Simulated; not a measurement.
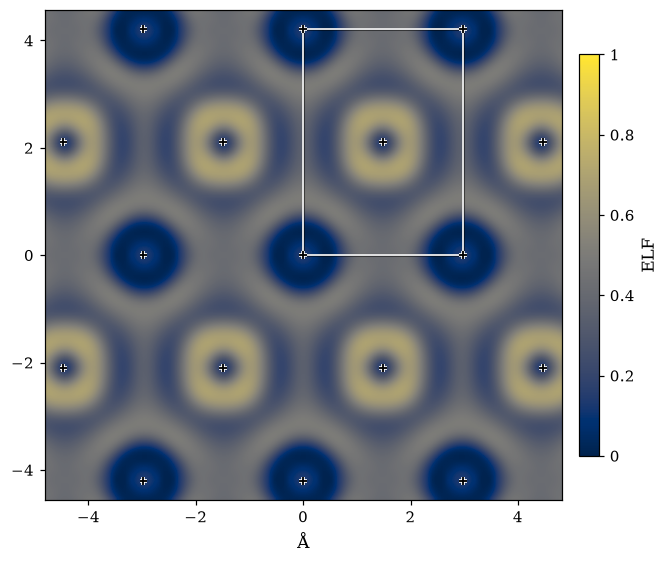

The ELF on a plane through atoms (crosses mark nuclei in the plane).

Computed with DFT PBEsol, scalar-relativistic, plane waves, PAW.

Candidates:
A. CoO, a = 3.13 Å, b = 3.13 Å, c = 14.82 Å, α = 90.00°, β = 90.00°, γ = 120.00°. Space group R3m; a cell that goes back to a database of computed crystals (as listed there, or changed since), not necessarily the ambient phase; spin-polarised.
B. AlRu, a = 2.98 Å, b = 2.98 Å, c = 2.98 Å, α = 90.00°, β = 90.00°, γ = 90.00°. Space group Pm-3m; a cell that goes back to a database of computed crystals (as listed there, or changed since), not necessarily the ambient phase; computed without spin polarisation.

### Which candidate gave the map?

Candidate B: AlRu on the (101̄) plane of the conventional cell, which holds Al and Ru. Al–Ru (2.58 Å): the ELF is about 0.40 at the midpoint.

Timing: one of the runs behind this, the PBEsol cell relaxation (2 atoms in its input), took 3.3 s of wall time on 4 threads of Arm Neoverse V1, with a peak memory of 0.35 GiB. The host was shared, so the time is rough. The program was a development build.
